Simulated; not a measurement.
Single-point calculation, with input and output: HfS2

System: HfS2 (slab, 3 atoms in the cell).
Method: DFT, PBE, dispersion d3bj, plane waves, PAW, PAW set soft_1.

The structure derives from a Materials Project entry.

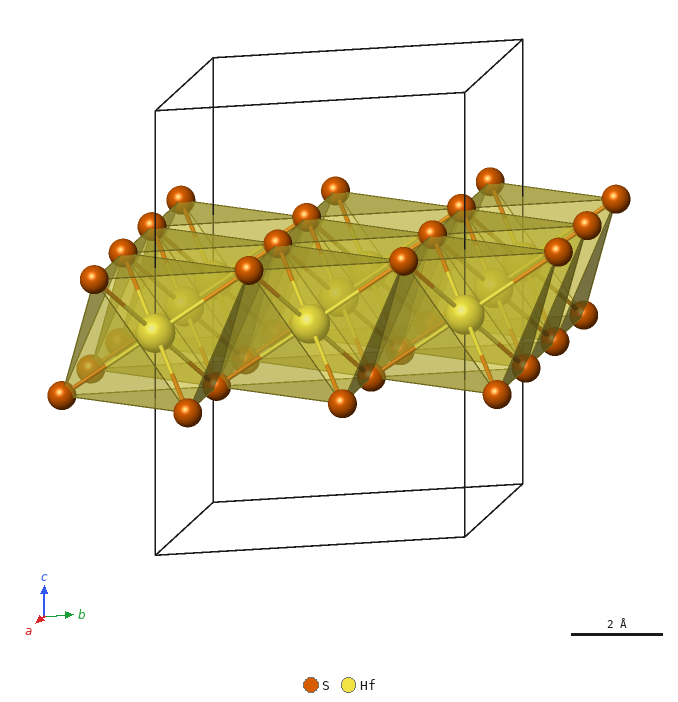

The input geometry (polyhedral view of the 2 × 2 repeat of the cell, with the vacuum cut short, seen slightly off an axis; polyhedra are completed across the faces of the cell). An atom can appear more than once, as a periodic image.

The input
```yaml
crystal:
  lattice:
    - [3.6183522346, 0.0, 0.0]
    - [-1.8091761173, 3.133584955, 0.0]
    - [0.0, 0.0, 18.4107798974]
  atoms:
    - { symbol: S, position: [0.6666666667, 0.3333333333, 0.2172640172] }
    - { symbol: Hf, position: [0.0, 0.0, 0.2963149839] }
    - { symbol: S, position: [0.3333333333, 0.6666666667, 0.3753659506] }
basis:
  ecutwfc: 420
kpoints:
  mp_grid: { grid: [9, 9, 1] }
hamiltonian:
  xc: pbe
  pseudopotentials: { kind: paw, paw: { folder: soft_1 } }
  dispersion: d3bj
scf:
  occupations: { method: gaussian, width: 0.05 }
  convergence: { dr2_threshold: -1.0e-06 }
  max_iter: 100
output:
  forces: true
  eigenvalues: true
efield:
  axis: 3
  dipole_correction: true
  ramp_width: 0.04
```

Hardware: 1 thread of AMD EPYC (Zen 5), 32 GiB of memory available, shared host.

Command:
```bash
dft run input.yaml --threads 1 --pin off --max-ram 3072MiB --backend cpu --events-out ev --progress --plain --runs-dir out
```

Log
```
Error: invalid value for `scf.convergence.dr2_threshold`: must be finite and > 0; got -0.000001 eV
```

Outcome

```tsv
quantity	value
outcome	refused by the program
```

What went wrong

The input was spoiled on purpose: a threshold that can't be met (`scf.convergence.dr2_threshold`). The program refused the input: “invalid value for `scf.convergence.dr2_threshold`: must be finite and > 0; got -0.000001 eV”
